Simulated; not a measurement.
Cell and atoms:

```
Ba S
1.0
     6.42382    0.00000    0.00000
     0.00000    6.42382    0.00000
     0.00000    0.00000    6.42382
Ba S
4 4
Cartesian
  0.0000 0.0000 0.0000
  0.0000 3.2119 3.2119
  3.2119 0.0000 3.2119
  3.2119 3.2119 0.0000
  3.2119 0.0000 0.0000
  3.2119 3.2119 3.2119
  0.0000 0.0000 3.2119
  0.0000 3.2119 0.0000
```

Question: Give a crystallographic description of this input.

Answer: The stoichiometry is BaS. The atoms follow space group Fm-3m (No. 225); the Bravais lattice is face-centred cubic. Prototype: rock salt (NaCl type). One cell contains 4 Ba, 4 S, 8 atoms in all. Ba is linked to six S in an octahedral arrangement at 3.21 Å. Each S atom is coordinated by six Ba in an octahedral arrangement at 3.21 Å. The bonds build a three-dimensional framework.

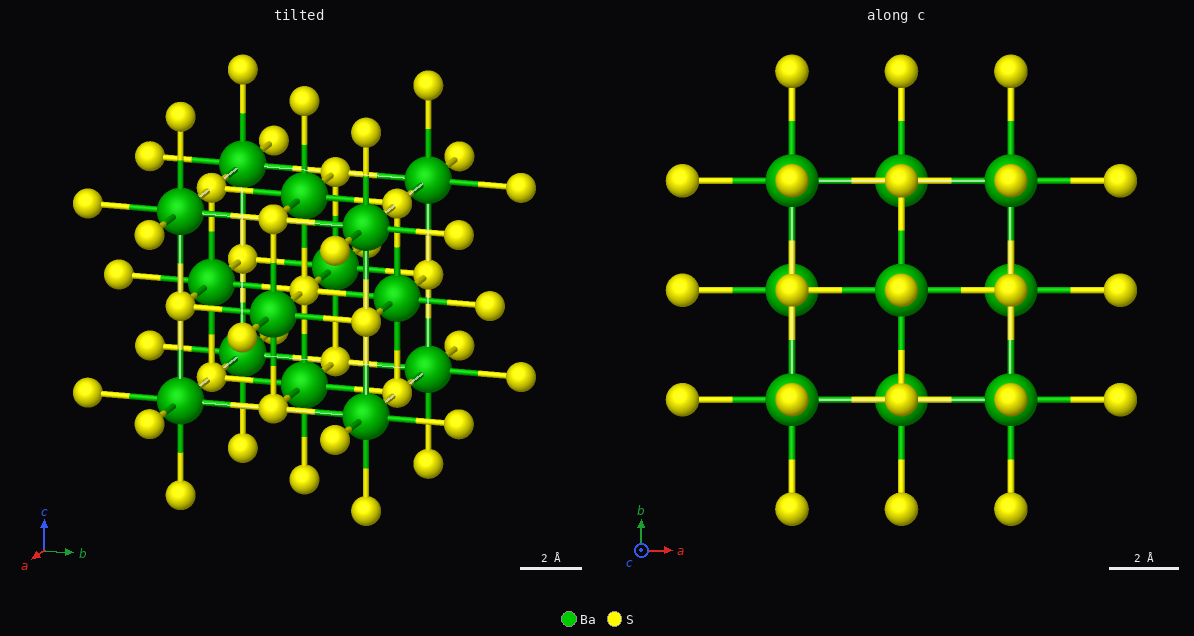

Ball-and-stick representation of a periodic structure, projected slightly off an axis and along the c axis. The conventional unit cell is drawn as a box. Some neighbours outside the box are added. Colours: barium green, sulfur yellow.

It goes back to a structure as deposited in the Crystallography Open Database. Earlier steps of the study may have refined or changed the cell and positions. An electronic-structure calculation with the program was run on it.

Cost: the run behind this (2 atoms in its input) took 4.4 min of wall time on 2 threads (processor not recorded). Launch command: `dft run input.yaml --threads 2 --pin off --max-ram 2211MiB --backend cpu --events-out ev --progress --plain --runs-dir out`. The program was a development build.
